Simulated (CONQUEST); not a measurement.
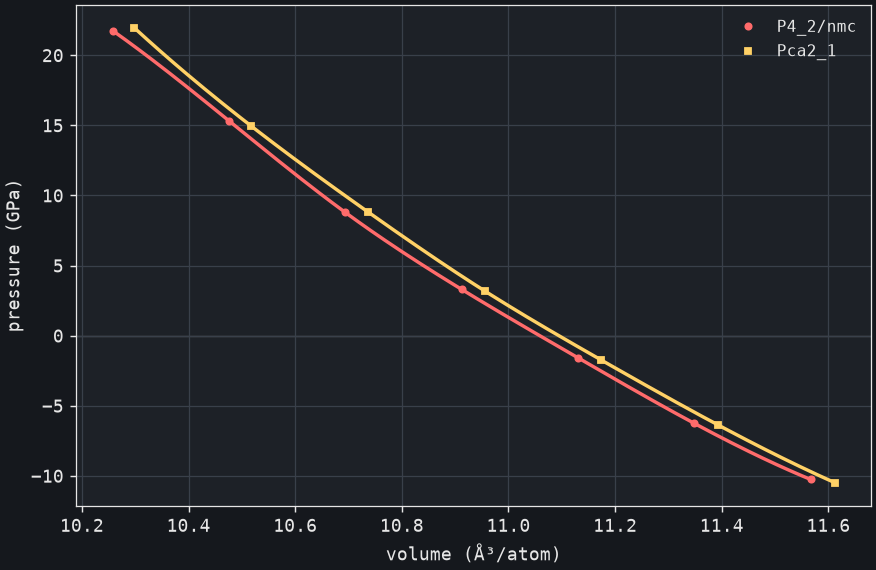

How it was computed, with CONQUEST 1.3: DFT in numerical atomic orbitals with pseudopotentials, no spin polarisation; energies at scaled volumes of the given cell, shape and fractions fixed, counted from the fit's minimum, third-order Birch-Murnaghan fit. Level: PBEsol.

- occupations: Fermi–Dirac
- smearing width: 0.05 eV
- potentials: PseudoDojo NC PBEsol

Caption: Pressure against volume, with one curve for each structure, for HfO₂.

Settings that differ: P4_2/nmc: k mesh 8×8×5; Pca2_1: k mesh 4×4×4.

The fitted equilibrium volumes, smallest first, are P4_2/nmc 11.053, Pca2_1 11.094 Å³/atom. The fitted bulk moduli, smallest first, are P4_2/nmc 247.8, Pca2_1 251.2 GPa. For P4_2/nmc, the pressure falls from 21.76 GPa at volume 10.26 Å³/atom to −10.26 GPa at 11.57 Å³/atom, and changes sign near 11.06 Å³/atom. For Pca2_1, the pressure falls from 21.96 GPa at volume 10.30 Å³/atom to −10.50 GPa at 11.61 Å³/atom, and changes sign near 11.10 Å³/atom.

Caveats: shape and atomic fractions are frozen while scaling, which makes layered, chain and framework solids too stiff.

Cost: of two timed runs behind this (PBEsol equation of state), the shorter needed 13 min of wall time and the longer 20 min, on one thread of AMD EPYC 9R45 (Zen 5) or Intel Xeon 6975P-C (Granite Rapids). The hosts were shared with other jobs, which can slow a run.
